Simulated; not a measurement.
## Ga$_{23}$Sb$_{24}$P: geometry relaxation (part 1 of 3)

The run: geometry relaxation of Ga$_{23}$Sb$_{24}$P (defect cell, 48 atoms in the cell). Method and program: DFT PBE, scalar-relativistic, plane waves, PAW, spin-polarised.

The structure derives from a Materials Project entry.

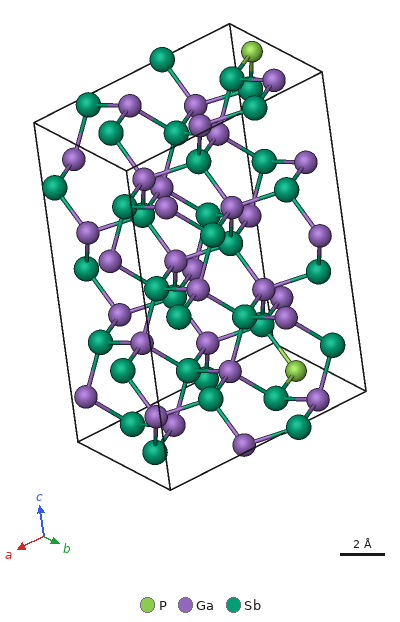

Fig. 1: The structure as given in the input (ball-and-stick view of the cell of the calculation, seen at an oblique angle). An atom can appear more than once, as a periodic image.

### Input
```yaml
crystal:
  lattice:
    - [6.480779, -3.741679, 7.132965]
    - [-6.480779, 3.741679, 7.132965]
    - [-6.480779, -11.225038, -7.132964]
  atoms:
    - { symbol: P, position: [0.0832818171, 0.4191135659, 0.0015262738], spin: 0.5 }
    - { symbol: Ga, position: [0.583675, 0.917008, 0.0] }
    - { symbol: Ga, position: [0.750341, 0.583674, 0.833333] }
    - { symbol: Ga, position: [0.250341, 0.083674, 0.833333] }
    - { symbol: Ga, position: [0.417009, 0.750342, 0.666667] }
    - { symbol: Ga, position: [0.917009, 0.250342, 0.666667] }
    - { symbol: Ga, position: [0.083675, 0.917008, 0.5] }
    - { symbol: Ga, position: [0.583675, 0.417008, 0.5] }
    - { symbol: Ga, position: [0.750341, 0.083674, 0.333333] }
    - { symbol: Ga, position: [0.250341, 0.583674, 0.333333] }
    - { symbol: Ga, position: [0.417009, 0.250342, 0.166667] }
    - { symbol: Ga, position: [0.917009, 0.750342, 0.166667] }
    - { symbol: Ga, position: [0.167008, 0.833675, 0.0] }
    - { symbol: Ga, position: [0.667008, 0.333675, 0.0] }
    - { symbol: Ga, position: [0.833674, 0.000341, 0.833333] }
    - { symbol: Ga, position: [0.333674, 0.500341, 0.833333] }
    - { symbol: Ga, position: [0.500342, 0.167009, 0.666667] }
    - { symbol: Ga, position: [0.000342, 0.667009, 0.666667] }
    - { symbol: Ga, position: [0.167008, 0.333675, 0.5] }
    - { symbol: Ga, position: [0.667008, 0.833675, 0.5] }
    - { symbol: Ga, position: [0.833674, 0.500341, 0.333333] }
    - { symbol: Ga, position: [0.333674, 0.000341, 0.333333] }
    - { symbol: Ga, position: [0.500342, 0.667009, 0.166667] }
    - { symbol: Ga, position: [0.000342, 0.167009, 0.166667] }
    - { symbol: Sb, position: [0.2726140419, 0.6049268181, 0.0024571771], spin: 0.5 }
    - { symbol: Sb, position: [0.770442, 0.103775, 0.0] }
    - { symbol: Sb, position: [0.937108, 0.770441, 0.833333] }
    - { symbol: Sb, position: [0.437108, 0.270441, 0.833333] }
    - { symbol: Sb, position: [0.603776, 0.937109, 0.666667] }
    - { symbol: Sb, position: [0.103776, 0.437109, 0.666667] }
    - { symbol: Sb, position: [0.270442, 0.103775, 0.5] }
    - { symbol: Sb, position: [0.770442, 0.603775, 0.5] }
    - { symbol: Sb, position: [0.937108, 0.270441, 0.333333] }
    - { symbol: Sb, position: [0.437108, 0.770441, 0.333333] }
    - { symbol: Sb, position: [0.603776, 0.437109, 0.166667] }
    - { symbol: Sb, position: [0.103776, 0.937109, 0.166667] }
    - { symbol: Sb, position: [0.353775, 0.020442, 0.0] }
    - { symbol: Sb, position: [0.8531231709, 0.5235790311, 0.0009614788], spin: 0.5 }
    - { symbol: Sb, position: [0.0194863396, 0.185835058, 0.8300702181], spin: 0.5 }
    - { symbol: Sb, position: [0.520441, 0.687108, 0.833333] }
    - { symbol: Sb, position: [0.687109, 0.353776, 0.666667] }
    - { symbol: Sb, position: [0.187109, 0.853776, 0.666667] }
    - { symbol: Sb, position: [0.353775, 0.520442, 0.5] }
    - { symbol: Sb, position: [0.853775, 0.020442, 0.5] }
    - { symbol: Sb, position: [0.020441, 0.687108, 0.333333] }
    - { symbol: Sb, position: [0.520441, 0.187108, 0.333333] }
    - { symbol: Sb, position: [0.687109, 0.853776, 0.166667] }
    - { symbol: Sb, position: [0.1872912087, 0.3494575042, 0.168638078], spin: 0.5 }
magnetization:
  spin_polarized: true
basis:
  ecutwfc: 420
  fft_grid_basis: typed
kpoints:
  mp_grid: { grid: [1, 1, 1] }
hamiltonian:
  xc: pbe
  pseudopotentials: { kind: paw }
scf:
  occupations: { method: gaussian, width: 0.05 }
output:
  forces: true
  stress: false
  eigenvalues: false
  bader: false
  write_density: false
  volumetric_format: npy
  populations: true
relax:
  adjacent_minimum: "off"
  max_steps: 30
  f_tol: 0.05
```

Hardware: 8 threads of Arm Neoverse V2, 24 GiB of memory available, shared host.

Run as:
```bash
dft run input.yaml --threads 8 --pin off --max-ram 16384MiB --backend cpu --events-out ev --progress --plain --runs-dir out
```

### What the program printed
```
settings of this run that can trade accuracy for cost: output.eigenvalues: false. Do not mix this run's numbers with those of runs without the same settings; the input reference describes each key
Engine: dft, aarch64-unknown-linux-gnu
Pseudopotentials: kind: paw
Pseudopotential: P, paw, valence charge 5, recommended cutoff 420 eV (normal), P.paw
Pseudopotential: Ga, paw, valence charge 13, recommended cutoff 420 eV (normal), Ga.paw
Pseudopotential: Sb, paw, valence charge 15, recommended cutoff 420 eV (normal), Sb.paw
Functional definition: PBE
  parameter kappa = 0.804
  parameter beta = 0.06672455060314922
  exchange = pbe_x(kappa = kappa, mu = beta*pi^2/3)
  correlation = pbe_c(beta = beta)
Crystal: 48 atoms, lattice volume = 1383.738 Å³
Basis set: ecut = 420 eV, 27057 PW (Γ), exchange–correlation on 144×144×200 points (8 copies of the dense FFT grid, shifted against one another)
Bands: 400, of which v1, the nominal top of the filled ones, is band 332 counted from 1 (331 counted from 0)
Symmetry: 1 space group operations
Space group: P1 (ITA 1), of the structure as read, at distance tolerance 1.1e-4 Å
Magnetic group: BNS 1.1 (UNI 1), of the structure as read, at distance tolerance 1.1e-4 Å
k-points: 1
Non-local potential: P, projectors of the file, l = 0: 2, l = 1: 2, l = 2: 2
Non-local potential: Ga, projectors of the file, l = 0: 2, l = 1: 2, l = 2: 3, l = 3: 1
Non-local potential: Sb, projectors of the file, l = 0: 2, l = 1: 2, l = 2: 2, l = 3: 2
PAW form: soft (Blöchl's): semilocal exchange-correlation on the pseudo side does not see the compensation charge
PAW one-centre angular grid: P, 110 points (default); XC on 64 Gauss nodes
PAW one-centre angular grid: Ga, 590 points (default); XC on 64 Gauss nodes
PAW one-centre angular grid: Sb, 590 points (default); XC on 64 Gauss nodes
Initial density: superposition of atomic densities (chi_scale 0.1, normalization cell)
Starting moments: Σ|m| = 2.5 μB on 5 of 48 sites
Initial wavefunctions: pseudopotential atomic-orbital guess
Functional: x = pbe(κ = 0.804, μ = 0.2195149727645171), c = pbe(β = 0.06672455060314922)
iter 1 solved again at ethr=1.44e-3 eV; its pass at ethr=3.10e-3 eV (dr2=9.55e0 eV) is discarded
SCF iter   1: F=—  HF=-243398.843995 eV  |F-HF|=—  |Δ(HF+E_count)|=         —  Δρ=1.54e-2 (↑1.54e-2 ↓1.53e-2)  dr2=9.51e0  dr2_m=7.97e-1  M=0.093 μB ∫|m|=0.322 μB  β_m=0.30  ethr=1.44e-3  ⟨swp⟩=1.0  Hψ=4098  notcnv=0
preconditioner: auto → Resta (q_TF=auto, 2.414 Å⁻¹)  ε∞=3.4  [insulator: Δε(μ)=0.117 eV  Ē_g=13.244 eV  σ=0.050 eV  W_gap=0.90  n_scr=316 (ndim 8)  ℏωp=20.6 eV  f_vac=0.020  D(μ)=8.85/eV (n_scr^D=32)  ε∞_Penn≈3.4]
spin=Collinear: Resta preconditioning applied to the charge; magnetization (m = ρ↑ − ρ↓) channel mixes plain (no charge-response kernel on spin).
SCF iter   2: F=—  HF=-243398.196539 eV  |F-HF|=—  |Δ(HF+E_count)|=   6.47e-1  Δρ=1.15e-2 (↑1.14e-2 ↓1.15e-2)  dr2=5.01e0  dr2_m=3.97e-1  M=0.167 μB ∫|m|=0.289 μB  β_m=0.30  ethr=1.43e-3  ⟨swp⟩=2.5  Hψ=916  notcnv=0
SCF iter   3: F=—  HF=-243397.746471 eV  |F-HF|=—  |Δ(HF+E_count)|=   4.50e-1  Δρ=5.05e-3 (↑4.45e-3 ↓5.05e-3)  dr2=5.80e-1  dr2_m=1.98e-1  M=0.293 μB ∫|m|=0.355 μB  β_m=0.30  ethr=7.54e-4  ⟨swp⟩=6.0  Hψ=1251  notcnv=0
SCF iter   4: F=—  HF=-243397.746105 eV  |F-HF|=—  |Δ(HF+E_count)|=   3.66e-4  Δρ=2.98e-3 (↑2.86e-3 ↓2.98e-3)  dr2=7.42e-2  dr2_m=9.91e-2  M=0.201 μB ∫|m|=0.258 μB  β_m=0.30  ethr=8.73e-5  ⟨swp⟩=2.5  Hψ=1262  notcnv=0  defer=124
SCF iter   5: F=—  HF=-243397.774812 eV  |F-HF|=—  |Δ(HF+E_count)|=   2.87e-2  Δρ=2.13e-3 (↑2.05e-3 ↓2.13e-3)  dr2=3.10e-2  dr2_m=4.97e-2  M=0.174 μB ∫|m|=0.221 μB  β_m=0.30  ethr=1.12e-5  ⟨swp⟩=2.0  Hψ=790  notcnv=0  defer=124
SCF iter   6: F=—  HF=-243397.803109 eV  |F-HF|=—  |Δ(HF+E_count)|=   2.83e-2  Δρ=1.47e-3 (↑1.47e-3 ↓1.40e-3)  dr2=6.00e-3  dr2_m=2.50e-2  M=0.132 μB ∫|m|=0.173 μB  β_m=0.30  ethr=4.67e-6  ⟨swp⟩=2.0  Hψ=872  notcnv=0  defer=124
SCF iter   7: F=—  HF=-243397.814477 eV  |F-HF|=—  |Δ(HF+E_count)|=   1.14e-2  Δρ=1.01e-3 (↑1.00e-3 ↓1.01e-3)  dr2=9.70e-4  dr2_m=1.26e-2  M=0.113 μB ∫|m|=0.146 μB  β_m=0.30  ethr=9.04e-7  ⟨swp⟩=3.0  Hψ=1219  notcnv=0  defer=124
Mixer restart at iter 7: flushing history
spin-set hold released at iteration 7 (site moments contracting): the magnetisation degrees of freedom join the quasi-Newton model from the next iteration; the mixer history was flushed
SCF iter   8: F=—  HF=-243397.816421 eV  |F-HF|=—  |Δ(HF+E_count)|=   1.94e-3  Δρ=7.15e-4 (↑7.15e-4 ↓7.12e-4)  dr2=4.32e-4  dr2_m=6.37e-3  M=0.096 μB ∫|m|=0.123 μB  β_m=0.65  ethr=1.46e-7  ⟨swp⟩=2.0  Hψ=1068  notcnv=0  defer=124
SCF iter   9: F=—  HF=-243397.819437 eV  |F-HF|=—  |Δ(HF+E_count)|=   3.02e-3  Δρ=7.70e-5 (↑5.00e-5 ↓7.70e-5)  dr2=6.25e-4  dr2_m=2.91e-5  M=0.041 μB ∫|m|=0.051 μB  β_m=0.55  ethr=6.50e-8  ⟨swp⟩=3.0  Hψ=1532  notcnv=0  defer=124
SCF iter  10: F=—  HF=-243397.819388 eV  |F-HF|=—  |Δ(HF+E_count)|=   4.83e-5  Δρ=3.66e-5 (↑3.55e-5 ↓3.66e-5)  dr2=2.57e-5  dr2_m=1.33e-5  M=0.034 μB ∫|m|=0.042 μB  β_m=0.78  ethr=9.41e-9  ⟨swp⟩=2.5  Hψ=2572  notcnv=0
SCF iter  11: F=—  HF=-243397.819490 eV  |F-HF|=—  |Δ(HF+E_count)|=   1.02e-4  Δρ=1.60e-5 (↑1.50e-5 ↓1.60e-5)  dr2=1.24e-5  dr2_m=2.10e-6  M=0.018 μB ∫|m|=0.022 μB  β_m=0.84  ethr=3.88e-9  ⟨swp⟩=4.0  Hψ=2004  notcnv=0
SCF iter  12: F=-243397.819509 eV  HF=-243397.819511 eV  |F-HF|=2.32e-6  |Δ(HF+E_count)|=   2.05e-5  Δρ=7.31e-6 (↑7.31e-6 ↓6.96e-6)  dr2=3.99e-6  dr2_m=3.29e-7  M=0.008 μB ∫|m|=0.010 μB  ethr=1.86e-9  ⟨swp⟩=3.0  Hψ=1852  notcnv=0
WARN: the starting moments were not kept: the SCF closed with an absolute magnetisation of 9.9e-3 μB, where they sum to 2.5 μB in size (5 sites). That is at most 0.1 of that sum. Measured as dr2_m measures the in/out step, that magnetisation stands 5.7e-7 eV from none, at or under the dr2_threshold of 6.3e-5 eV: it is no larger than a step whose dr2_m would equal this threshold. The system may hold no moment; this SCF shows only that its start led to no more than that. To try another start: raise the starting moments (crystal.atoms[].spin, magnetization.per_species, magnetization.initial_magnetization, or on a non-collinear deck that types none of these the spinor_matrix: blocks that start its atoms; where the total moment is fixed, keep their sum and leave initial_magnetization as it is; typed ones take the place of any that the run laid by itself, positive ones on a crystal's lanthanoids without a Hubbard term where scf.initial_density.shell_occupations: [] is typed) or, if the notice of its spin-set hold's release reads "site moments contracting" or "site moments show no strong build", lengthen the hold (scf.mixing.spin_hold: { on: { confirm: 4 } }). Each may lead to a state that holds a moment. A second SCF, from the converged charge density, with the starting moments and any scf.initial_density.shell_occupations laid on it anew, would have followed, and was not run: the deck does not ask for one (magnetization.retry_lost_moments is false, the default). To let it run, set magnetization.retry_lost_moments: true and run the deck again, where that key's refused combinations let it; where memory then withholds it, that run's warning says so.
SCF 1 converged in 12 iterations: F = -243397.819509 eV  dr2 = 3.99e-6
  greatest PAW one-centre occupation: 0.996 electrons in one spin orbital (limit 2), on the Sb atom at site 38 (counted from 0), in its partial waves of l = 2
relax step   1: F+E_penalty+E_count = -243397.81950858 eV  Δ(F+E_penalty+E_count) = +0.000e0 eV  max|allowed force component| = 5.203e-1 eV/Å  Δτ_max = 0.0000 Å  (12 SCF iters, dr2 threshold 6.25e-5 eV, accepted)
Initial density: handed on by an earlier stage of this run
Starting moments: Σ|m| = 2.5 μB on 5 of 48 sites; this step starts from the density that it was given
Initial wavefunctions: those handed on with the density
iter 1 solved again at ethr=1.59e-5 eV; its pass at ethr=3.10e-3 eV (dr2=1.05e-1 eV) is discarded
```

Time and hardware: the run behind this (48 atoms in its input) needed 48 s of wall time on 8 threads of Arm Neoverse V2. The machine was shared, so the time is rough. The program was a development build.
